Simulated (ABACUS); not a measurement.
**Ga: 7 runs along one coordinate**

System: Ga (2 atoms in the cell).
Method: Kohn-Sham DFT of a periodic cell, PBE, PseudoDojo NC SR 0.4.1 PBE standard, no spin polarisation (ABACUS 3.10.1).

The 7 runs differ only in the geometry, by an even scaling of the cell at fixed fractional positions. The structure derives from an entry of the Crystallography Open Database.

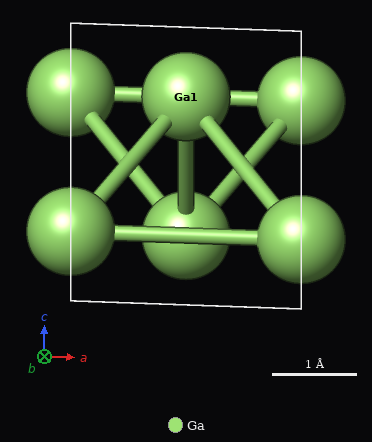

Figure 1. The structure of run 4 (ball-and-stick view of the cell 2 times as large as that of the calculation, set on its symmetry axes, along the b axis; atoms are numbered from 1 in the order of the input).

**Input of run 4**
```
INPUT_PARAMETERS
suffix              Ga
calculation         scf
basis_type          pw
pseudo_dir          ./
symmetry            1
dft_functional      pbe
ecutwfc             81
pseudo_rcut         10
nspin               1
nbands              17
ks_solver           dav
smearing_method     fd
smearing_sigma      0.00367493
scf_thr             1e-08
scf_nmax            100
mixing_type         broyden
mixing_beta         0.7
cal_force           1
cal_stress          1
kpar                4
```

**File STRU of run 4**
```
ATOMIC_SPECIES
Ga 69.7230 Ga.upf

LATTICE_CONSTANT
1.8897261246

LATTICE_VECTORS
1.3830000000 -4.0265000000 0.0000000000
1.3830000000 4.0265000000 0.0000000000
-0.1174474948 0.0000000000 3.3299294416

ATOMIC_POSITIONS
Direct

Ga
0.0
2
0.1310000000 0.8690000000 0.7500000000 1 1 1
0.8690000000 0.1310000000 0.2500000000 1 1 1
```

**File KPT of run 4**
```
K_POINTS
0
Gamma
10 10 8 0 0 0
```

Command:
```bash
OMP_NUM_THREADS=1 mpirun -np 4 abacus > log
```

Lattice vectors (Å) and fractional positions of run 4:
```
   1.383000   -4.026500    0.000000
   1.383000    4.026500    0.000000
  -0.117447    0.000000    3.329929
Ga  0.131000  0.869000  0.750000
Ga  0.869000  0.131000  0.250000
```

Run 3 differs from it as follows:
```diff
-1.3830000000 -4.0265000000 0.0000000000
-1.3830000000 4.0265000000 0.0000000000
--0.1174474948 0.0000000000 3.3299294416
+1.3737178411 -3.9994756958 0.0000000000
+1.3737178411 3.9994756958 0.0000000000
+-0.1166592328 0.0000000000 3.3075802485
```

**Results, with one run withheld**

| run | volume per atom (Å³) | free energy per atom, from the lowest run given (meV) | pressure (GPa) |
| --- | --- | --- | --- |
| 1 | 17.431 | 28.86 | 5.98 |
| 2 | 17.801 | 16.86 | 4.38 |
| 3 | 18.172 | ? | ? |
| 4 | 18.543 | 2.97 | 1.71 |
| 5 | 18.914 | 0.29 | 0.60 |
| 6 | 19.285 | 0.00 | −0.36 |
| 7 | 19.656 | 1.79 | −1.19 |

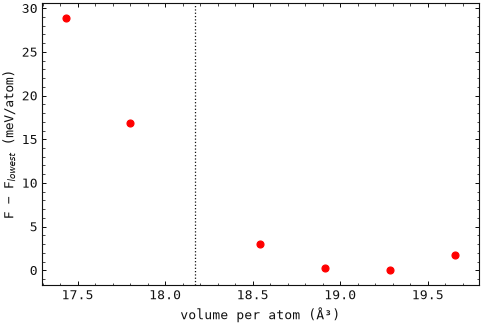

Figure 2. Free energy per atom of the runs given; the dotted line marks run 3.

Fit the runs given and predict run 3.

A cubic polynomial in V^(−2/3) (the Birch–Murnaghan form), fitted to the 6 runs given, misses them by under 0.01 meV per atom. With x = V^(−2/3) − 0.14257 Å⁻², it reads F = 2.6229 + 1966.9 x + 3.551e+05 x² + 2.2502e+06 x³ (meV per atom). At run 3 it gives 8.36 meV per atom, and the run itself gives 8.37. The slope of the fit gives a pressure −dF/dV of 2.97 GPa there, and the run prints 2.96 GPa. The fit has its minimum at 19.147 Å³ per atom, where V d²F/dV² gives 48.8 GPa. Cell shape and fractional positions are held, so this is the stiffness under even scaling; the relaxed bulk modulus wasn't computed.

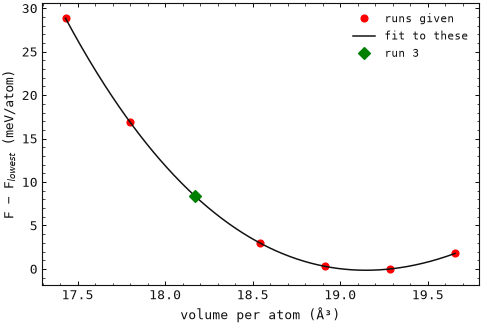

Figure 3. The fit and the withheld run.

**Some lines of the output (run 3)**
```
[...]
                          Volume (Bohr^3) = 245.266
                             Volume (A^3) = 36.3446
 E_Fermi        0.8433320028         11.4741205436
 E_Fermi        0.8364256494         11.3801547857
 E_Fermi        0.8358558897         11.3724028064
 E_Fermi        0.8355555395         11.3683163330
 E_Fermi        0.8355173949         11.3677973488
 E_Fermi        0.8355486987         11.3682232586
 E_KS(sigma->0) -305.8872148234      -4161.8090669490
 E_Fermi        0.8355527731         11.3682786934
 final etot is -4161.8118055 eV
 EFERMI = 11.368278693 eV
 TOTAL-PRESSURE: 29.580333 KBAR
 !FINAL_ETOT_IS -4161.8118055290824486 eV
```

Time and hardware: 7 timed runs behind this (PBE equation of state; inputs of 2 atoms) took 69 to 99 s of wall time each (median 83 s), on 4 MPI ranks of AMD EPYC 7R43 (Zen 3). The hosts were shared with other jobs, which can slow a run.
